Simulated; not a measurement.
Misses of the computed equilibrium volume against measured values for 12 crystals, in order of the measured value (10.13 to 33.73 Å³/atom). Calculated with an electronic-structure code for static lattices; spin-orbit coupling is off unless named.

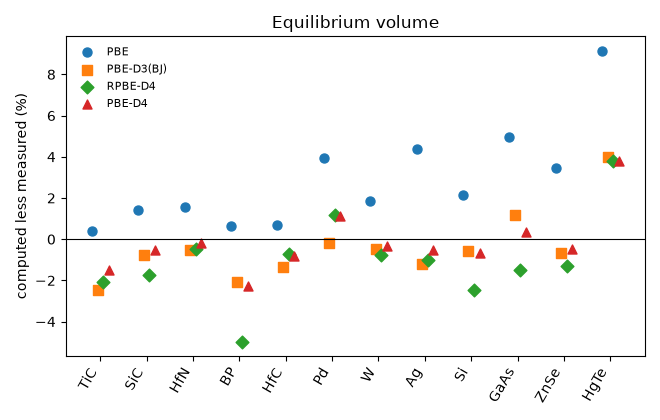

**Which level lies closest to the measurements, and where is the worst miss?**

PBE-D4 lies closest. Mean absolute errors: PBE-D4 1.1, PBE-D3(BJ) 1.3, RPBE-D4 1.8, PBE 2.9 %; mean signed errors: PBE +2.9, PBE-D3(BJ) -0.4, RPBE-D4 -1.0, PBE-D4 -0.2. The worst miss is PBE on HgTe (+9.1). Measured values are compiled from printed reference works.

Run times: 48 timed runs behind this took 7.2 s to 3.4 min of wall time each (median 28 s), on one thread of various AMD EPYC, Arm Neoverse and Intel Xeon processors. The hosts were shared with other jobs. The program was a development build.
